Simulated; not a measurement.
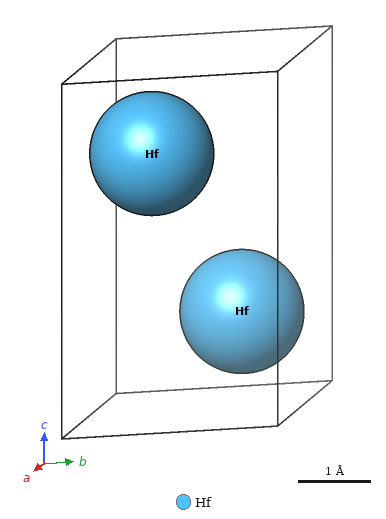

Drawn in the spheres-only manner and seen slightly off an axis. Thin lines show the conventional unit cell, with boundary atoms drawn in all their periodic places.

Characterise what is shown.

- The element is hafnium.
- The symmetry is that of P6_3/mmc (No. 194), on a primitive hexagonal lattice.
- In terms of structure types, this is hexagonal close-packed (Mg type).
- The cell holds two atoms.
- Each Hf is bonded to twelve Hf in an anticuboctahedral arrangement at about 3.1 Å.

The cell started as a structure as deposited in the Crystallography Open Database. The cell was then strained or its atoms displaced on purpose. The program was used for an electronic-structure calculation on it.

A run of the calculation behind this (2 atoms in its input) took 32 s on one thread of Intel Xeon Platinum 8488C (Sapphire Rapids), with a peak memory of 0.5 GiB. The host was shared with other jobs. The program was a development build.
